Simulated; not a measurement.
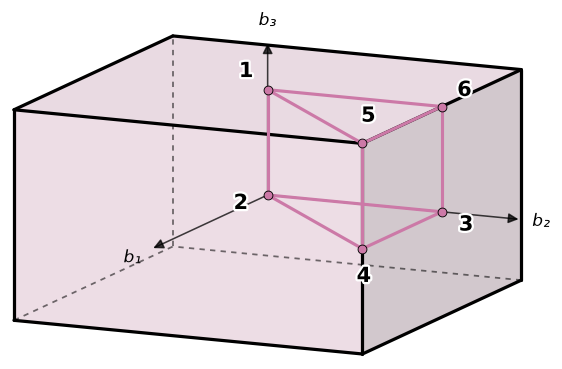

For ZrS, a calculation's input that goes back to an entry of the Crystallography Open Database (an earlier step may have relaxed or displaced it): the first Brillouin zone of a primitive tetragonal lattice (tP; extended symbol tP1) is drawn with its special points numbered. Symmetry computed with spglib at a tolerance of 0.002 Å; standard conventional cell.

a = 3.550 Å, b = 3.550 Å, c = 6.310 Å, α = 90.00°, β = 90.00°, γ = 90.00°.

Labels and path follow the convention of Hinuma et al. (2017), as computed by seekpath; the arrows show the directions of the reciprocal primitive vectors b₁, b₂, b₃, in which coordinates are given.

**Which special point is each number?**

| no. | label | coordinates |
| --- | --- | --- |
| 1 | Z | (0, 0, 1/2) |
| 2 | Γ | (0, 0, 0) |
| 3 | X | (0, 1/2, 0) |
| 4 | M | (1/2, 1/2, 0) |
| 5 | A | (1/2, 1/2, 1/2) |
| 6 | R | (0, 1/2, 1/2) |

The PBE single point behind this (4 atoms in its input) took 11 s on one thread (processor not recorded). Launch command: `dft run input.yaml --threads 1 --pin off --max-ram 1228MiB --backend cpu --events-out ev --progress --plain --runs-dir out`. The program was a development build.
